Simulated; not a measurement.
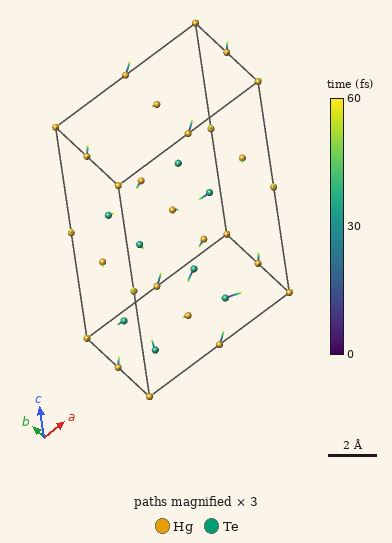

First-principles dynamics of a 16-atom cell of HgTe (built on the measured structure type), 60 fs long. Lines trace each atom's path, coloured by time; spheres stand at the starting positions. The excursions are magnified 3 times. Seen slightly off an axis in the reduced simulation cell.

The calculation used DFT, PBEsol, plane waves, PAW. Settings: plane-wave cutoff 420 eV; k-point mesh 2 × 2 × 2; Fermi-Dirac smearing 0.052 eV; Nosé-Hoover thermostat (NVT); set temperature 600 K; time step 3 fs.

How do the atoms move?

Root-mean-square distances from the starting positions over the second half, with the common drift of all atoms taken out: Te 0.13 Å, Hg 0.12 Å. The run lasts only 60 fs, too short to tell vibration from diffusion.

The PBEsol dynamics run behind this (16 atoms in its input) needed 5.5 min (wall time) on 4 threads (processor not recorded). The program was a development build.
